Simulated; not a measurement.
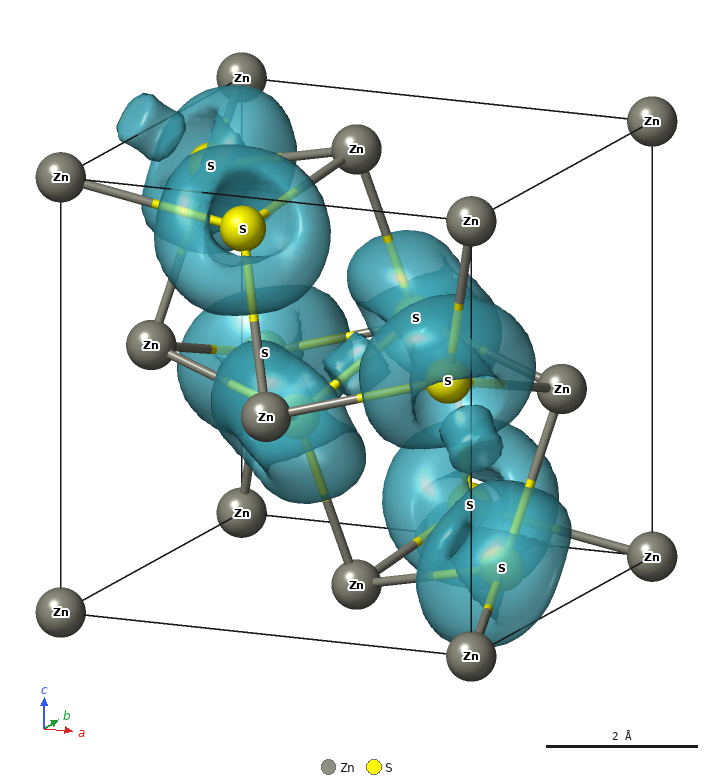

Figure 1: ZnS₂. Isosurface of the electron localisation function at 0.75 (cyan), seen slightly off an axis. Only the valence region is drawn (cores and ρ < 0.01 e/Å³ removed). Sticks mark near contacts.

Space group Pa-3; a cell that goes back to a database of computed crystals (as listed there, or changed since), not necessarily the ambient phase.

The calculation used an electronic-structure code, DFT r2SCAN, scalar-relativistic, plane waves, PAW.

```
Zn S
1.0
     5.94903    0.00000    0.00000
     0.00000    5.94903    0.00000
     0.00000    0.00000    5.94903
Zn S
4 8
Direct
  0.50000 0.50000 0.00000
  0.50000 0.00000 0.50000
  0.00000 0.50000 0.50000
  0.00000 0.00000 0.00000
  0.10055 0.89945 0.39945
  0.89945 0.39945 0.10055
  0.39945 0.10055 0.89945
  0.60055 0.60055 0.60055
  0.89945 0.10055 0.60055
  0.10055 0.60055 0.89945
  0.60055 0.89945 0.10055
  0.39945 0.39945 0.39945
```

Identify the bonds, lone pairs and shells in this picture.

At this value the surface marks out four regions between bonded S–S atoms (shared pairs) and eight regions wrapped around S (the valence shell of each), counted in one cell of 12 atoms. Regions shared between cells count once. Profiles from the grid: S–S (2.07 Å): the ELF peaks at about 0.80 between the atoms, as expected for a shared electron pair. Zn–S (2.52 Å): the ELF peaks at about 0.95 in the valence shell of S, 0.8 Å from its nucleus, and is about 0.55 at the midpoint.

Does the calculation make it a metal, or give it a gap?

It is gapped, with a Kohn–Sham gap of 1.9 eV at the computed k-points, an upper bound to the gap of this method.

Time and hardware: the r2SCAN cell relaxation behind this (12 atoms in its input) needed 52 s (wall time) on 2 threads of Intel Xeon 6975P-C (Granite Rapids), with a peak memory of 1.1 GiB. Launch command: `dft run input.yaml --threads 2 --pin off --max-ram 5120MiB --backend cpu --events-out ev --progress --plain --runs-dir out`. The host was shared, so the time is rough. The program was a development build.
